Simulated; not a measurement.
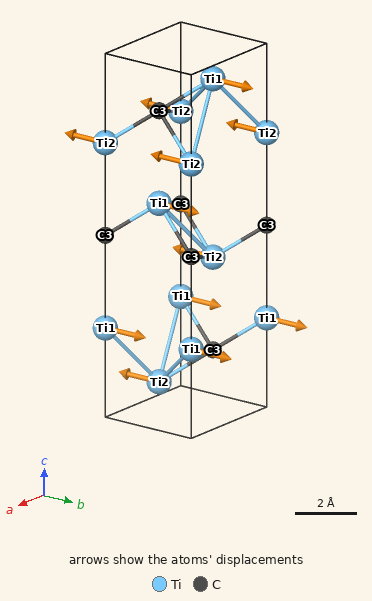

The lowest optical mode of solid Ti₂C, space group R-3m (No. 166), at the zone centre. The orange arrows are the displacements of the atoms (eigenvector over the root of the mass), of arbitrary overall length and sign. Style: ball-and-stick. Shown: the conventional cell (3 times the calculation's cell), from a free direction. Lengths and directions refer to the drawn axes.

These are results of DFT PBE, scalar-relativistic, plane waves, PAW, not measurements. Settings: plane-wave cutoff 420 eV; k-point mesh 18 × 18 × 18; occupations fermi dirac; smearing width 0.15 eV; no spin polarisation.

The frequencies depend somewhat on the k-mesh and the smearing.

Q: Is this crystal at a minimum with respect to the drawn distortion?

A: Yes: this softest mode has a real frequency, and so have all others here. That speaks for this wave vector alone: the rest of the zone wasn't checked in this run. This is the E_g mode (doubly degenerate; one member of the set is drawn) at 7.81 THz, the lowest optical level, Raman-active by symmetry. The C atoms stay at rest; all motion is along b; atoms of one kind move against one another, with no net shift of their sublattice.
